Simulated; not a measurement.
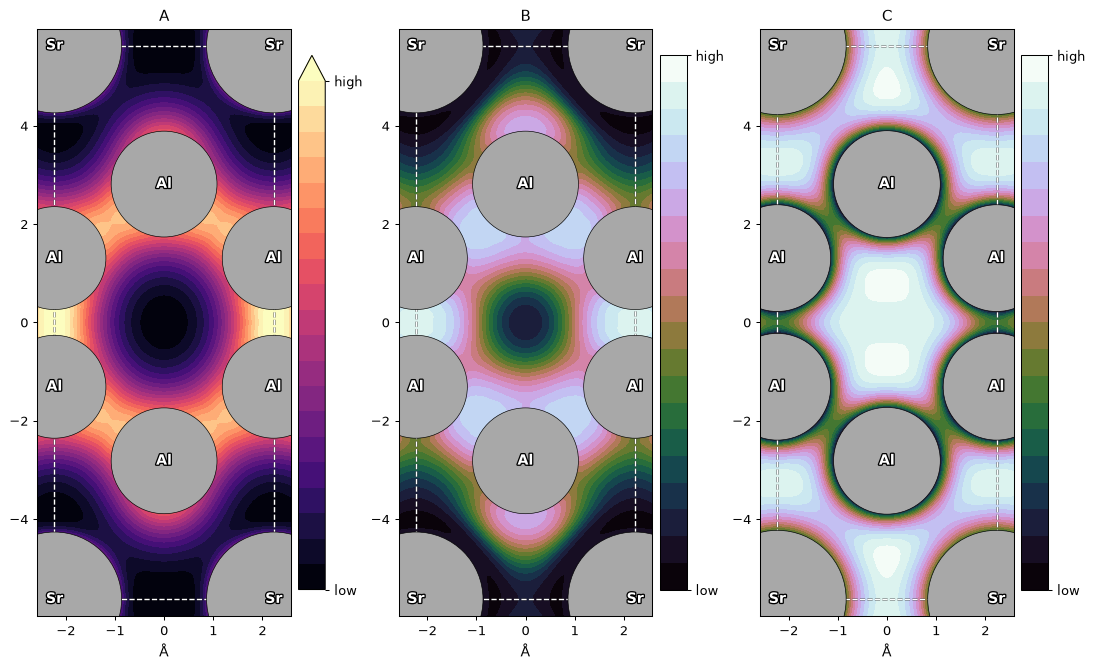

SrAl₄: 3 fields on the (010) plane of the conventional cell, with unlabelled colour scales. Grey discs cover the atomic cores.

Space group I4/mmm.

Method: DFT PBE, scalar-relativistic, plane waves, PAW.

```
Sr Al
1.0
     4.45984    0.00000    0.00000
     0.00000    4.45984    0.00000
     0.00000    0.00000   11.25744
Sr Al
2 8
Direct
  0.00000 0.00000 0.00000
  0.50000 0.50000 0.50000
  0.00000 0.50000 0.25000
  0.50000 0.00000 0.75000
  0.50000 0.00000 0.25000
  0.00000 0.50000 0.75000
  0.00000 0.00000 0.38379
  0.50000 0.50000 0.88379
  0.00000 0.00000 0.61621
  0.50000 0.50000 0.11621
```

Q: Which field does each panel show? The fields are: electron localisation function, electrostatic potential energy of an electron and valence pseudo-density.

A: Panel A: valence pseudo-density. Panel B: electron localisation function. Panel C: electrostatic potential energy of an electron (low next to the atoms, rising into the space between them). From the grid: Al–Al (2.62 Å): ρ is about 0.3 e/Å³ halfway; the ELF peaks at about 0.90 between the atoms. Al–Al (2.69 Å): ρ at the midpoint is about 0.25 e/Å³; the ELF peaks at about 0.85 between the atoms.

Time and hardware: the PBE cell relaxation behind this (5 atoms in its input) took 71 s of wall time on 2 threads of Intel Xeon at 2.5 GHz (Skylake/Cascade Lake), with a peak memory of 0.63 GiB. Launch command: `dft run input.yaml --threads 2 --pin off --max-ram 5120MiB --backend cpu --events-out ev --progress --plain --runs-dir out`. The host was shared, and the program was a development build.
